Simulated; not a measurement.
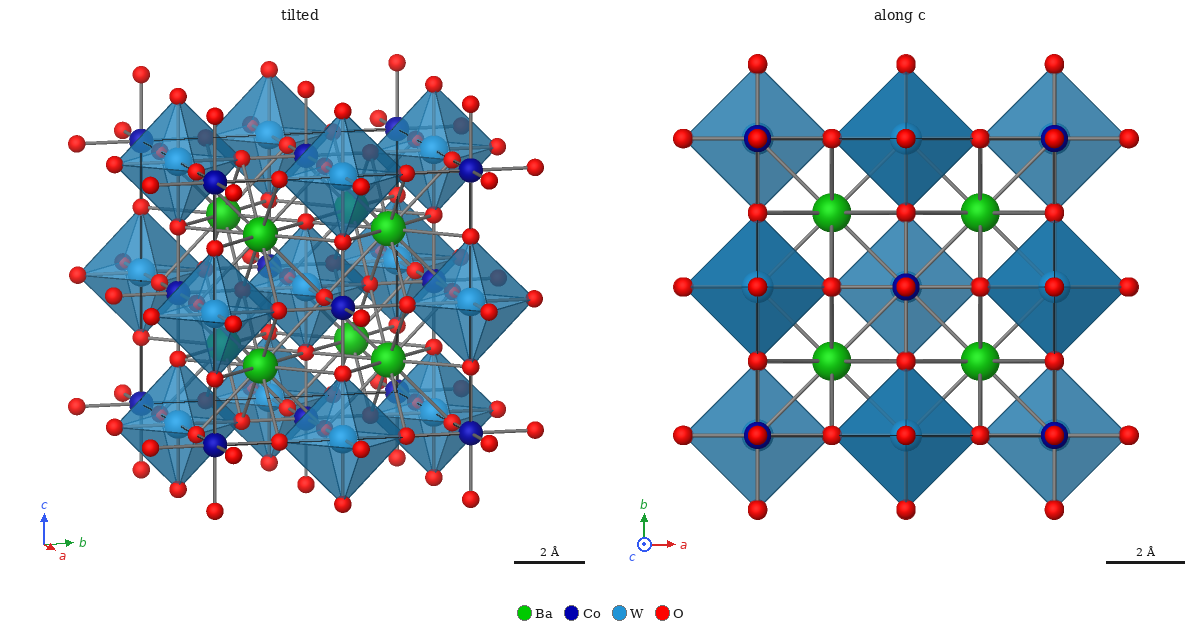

Crystal structure, polyhedral style, seen slightly off an axis and along the c axis. Thin lines show the conventional unit cell, with boundary atoms drawn in all their periodic places. A few atoms beyond the faces are included.

Treated as bonds: Ba–O up to 3.42 Å, Co–O up to 2.44 Å, O–W up to 2.40 Å (cut-off distances).

The composition is Ba2CoWO6.

Identify the structure type.

Answer. Double perovskite (elpasolite, K₂NaAlF₆ type).

What does the coordination shell of W look like?

Answer. Six O in an octahedral arrangement at about 1.9 Å.

What lies around Ba?

Answer. Each Ba has twelve O in a cuboctahedral arrangement at about 2.7 Å.

What do the bonds build: molecules, chains, layers or a framework?

Answer. The bonds build a three-dimensional framework.

Which coordination polyhedra are shown, and how do they join?

Answer. The polyhedra are WO6 octahedra; they share no atoms with one another.

It goes back to a structure based on an entry of the Crystallography Open Database. The cell was then strained or its atoms displaced on purpose. The atoms were relaxed in a fixed cell with DFT PBEsol, scalar-relativistic, plane waves, PAW.

At this level of theory the run's own cell isn't at rest (compressed, at 20 GPa), so its distances can differ from those at equilibrium, the more so the softer the solid.

Timing: the PBEsol relaxation behind this (10 atoms in its input) took 65 s of wall time on 2 threads of Arm Neoverse V2, with a peak memory of 0.66 GiB. The command was `dft run input.yaml --threads 2 --pin off --max-ram 5120MiB --backend cpu --events-out ev --progress --plain --runs-dir out`. The host was shared, and the program was a development build.
